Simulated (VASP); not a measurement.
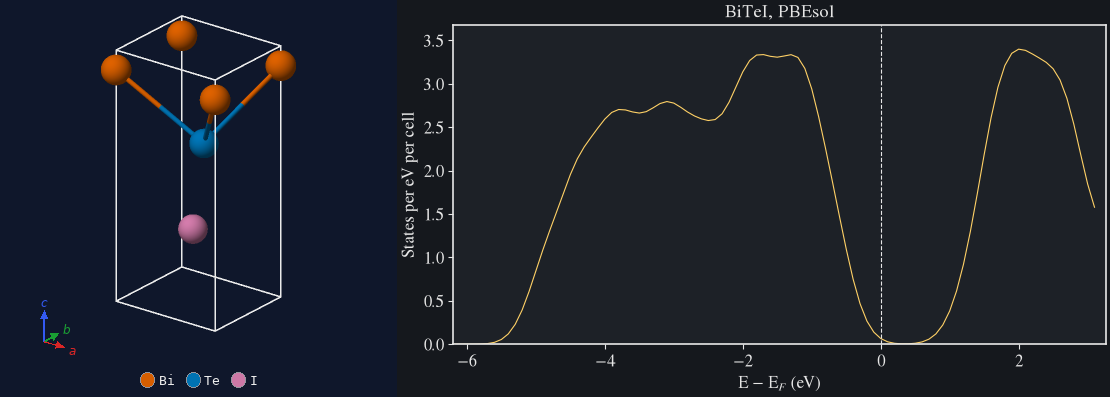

Density of states, beside the structure. Energies are counted from the Fermi level. The DOS curve is built from the levels of the k mesh with Gaussians 0.55 eV wide, which also blur the band edges; ripples of that width can come from the mesh.

System: BiTeI, space group P3m1 (No. 156), 3 atoms in the cell.

```cif
data_structure
_symmetry_space_group_name_H-M 'P3m1'
_symmetry_Int_Tables_number 156
_cell_length_a 4.2776
_cell_length_b 4.2776
_cell_length_c 6.6486
_cell_angle_alpha 90.000
_cell_angle_beta 90.000
_cell_angle_gamma 120.000
_cell_volume 105.36
loop_
_atom_site_label
_atom_site_type_symbol
_atom_site_symmetry_multiplicity
_atom_site_Wyckoff_symbol
_atom_site_fract_x
_atom_site_fract_y
_atom_site_fract_z
_atom_site_occupancy
Bi1 Bi 1 a 0.00000 0.00000 0.92108 1
Te1 Te 1 c 0.66667 0.33333 0.66210 1
I1 I 1 b 0.33333 0.66667 0.23612 1
```

VASP; PBEsol, VASP PAW PBE potentials, release 64 (Bi_d, Te, I), no spin polarisation, no spin-orbit coupling, 9×9×4 k mesh, 520 eV cutoff, Gaussian smearing of 0.03 eV.

Q: Metal or insulator, going by the density of states?

A: There is a gap; over the k points computed it is 1.03 eV (direct to within 0.02 eV).

The PAW data sets were made with another functional. Spin-orbit coupling is left out, which matters for Bi, I and Te. The cell was derived from a database entry in an earlier step, so it needn't be the measured one.

The PBEsol band structure behind this (3 atoms in its input) took 50 s on one MPI rank of Intel Xeon 6975P-C (Granite Rapids). Launch command: `mpirun -np 1 vasp_std > vasp.out`. The host was shared, so the time is rough.
